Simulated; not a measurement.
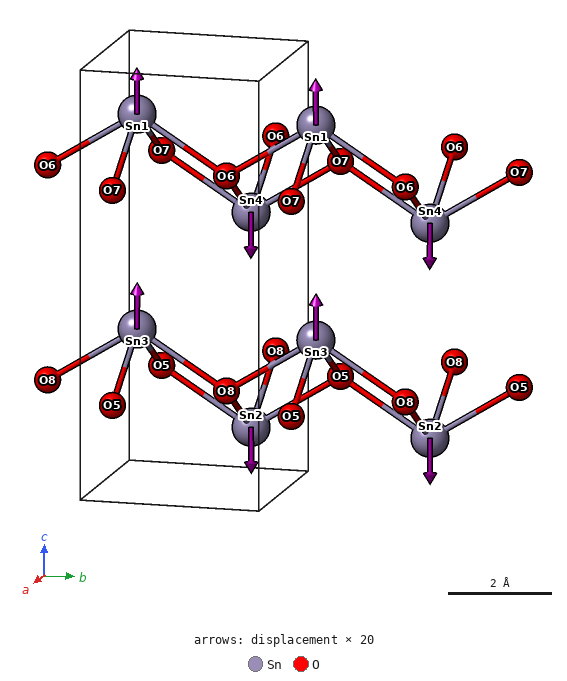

This is a relaxation of a crystal of SnO (set up in Cmce). The starting structure is drawn; purple arrows show the displacements (the part carried along by the change of the cell is left out), magnified 20 times.

The picture is a ball-and-stick view of the cell of the calculation, repeated 1 × 2 × 1 with one cell outlined, seen slightly off an axis.

Case: relaxed at 15 GPa.

The calculation used DFT r2SCAN, scalar-relativistic, plane waves, PAW. Set-up: plane-wave cutoff 500 eV; k-point mesh 10 × 10 × 4; occupations gaussian; smearing width 0.1 eV; target pressure 15 GPa; no spin polarisation; cell and atoms relaxed; force threshold 0.008 eV/Å; at most 50 steps.

Atoms of which element are displaced furthest, and by how much?

Answer. Tin: up to 0.047 Å, against 0.000 Å for oxygen.

What did the optimiser do to the structure, and how much energy did it gain?

Answer. The largest moves relative to the cell, 0.047 Å, are those of Sn1, Sn2, Sn3 and Sn4. Sn2 goes along −c. O stays in place. Cell: a = b 3.612 → 3.644 Å (+0.9 %), c 8.590 → 8.513 Å (−0.9 %). Volume +0.9 %. Among the contacts that change: Sn1–O6 2.127 → 2.161 Å. The space group stays P4/nmm (No. 129). After 4 accepted moves (6 points after the start) the energy has fallen by 30.2 meV per atom. With the target pressure of 15 GPa, the enthalpy E + pV changes by −18.7 meV per atom. Largest force component: 1.4 eV/Å at the start, 0.00058 eV/Å at the end. Pressure: 21.20 GPa at the start and 14.99 GPa at the end. The line search rejected the trial step at point 1 of the run, counted from 0. At 1 point the geometry stayed and the basis and grid were re-selected for the new cell (energy shift of less than 0.05 meV per atom at most each time).

Limits of the set-up: without a dispersion correction the spacing of layers or molecules that only dispersion holds together is unreliable.

Timing: the run behind this (8 atoms in its input) took 4.1 min of wall time on 2 threads of Arm Neoverse V1, with a peak memory of 0.9 GiB. Launch command: `dft run input.yaml --threads 2 --pin off --max-ram 5120MiB --backend cpu --events-out ev --progress --plain --runs-dir out`. The host was shared, and the program was a development build.
